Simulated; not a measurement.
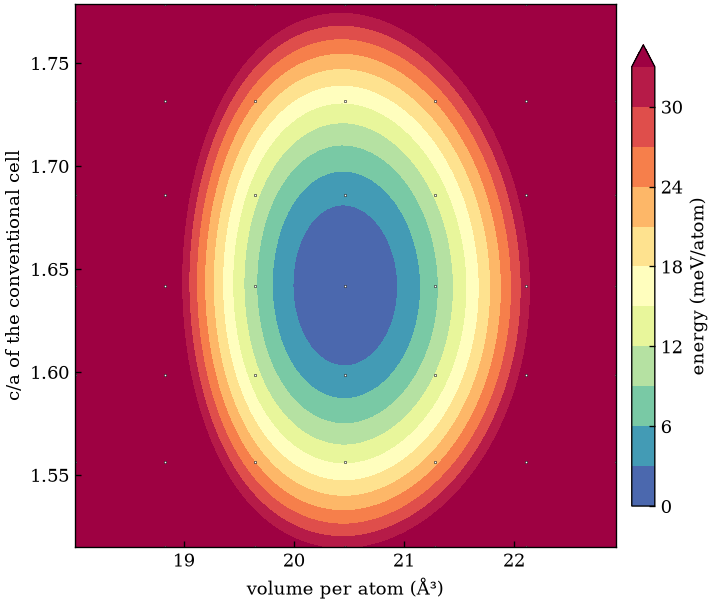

AlP (P6_3mc, No. 186; 4 atoms in the cell). The energy is mapped over volume and the cell's shape. First axis: volume per atom. Second axis: c/a of the conventional cell. Relaxed at each point: the atoms inside the fixed cell. Grid: 7 × 7 points. Points are written as (first, second). Energies: meV/atom, counted from the lowest grid point. Level of theory: DFT PBEsol, scalar-relativistic, plane waves, PAW. Settings: cutoff 420 eV, k-mesh 9×9×6 in the order of the run's cell vectors, gaussian smearing 0.05 eV, no spin polarisation.

In the figure: filled contours, dots at the grid points, one colour for all values above the top of the scale. Between grid points the surface is interpolated.

Question: Where is the minimum, and how stiff is the well along each coordinate?

Answer: The interpolated minimum is at volume per atom ≈ 20.47 Å³, c/a of the conventional cell ≈ 1.642. The curvatures there are about 0.11 eV/(Å³)² and 16 eV, with a cross term of about 0 eV/Å³ (per cell of 4 atoms). Round the minimum the two coordinates are nearly uncoupled.

PAW datasets: the set soft_1.

Time and hardware: the run behind this (4 atoms in its input) took 5.1 min of wall time on one thread of AMD EPYC 9R45 (Zen 5). The command was `dft run input.yaml --threads 1 --pin off --max-ram 2048MiB --backend cpu --events-out ev --progress --plain --runs-dir out`. The host was shared, so the time is rough. The program was a development build.
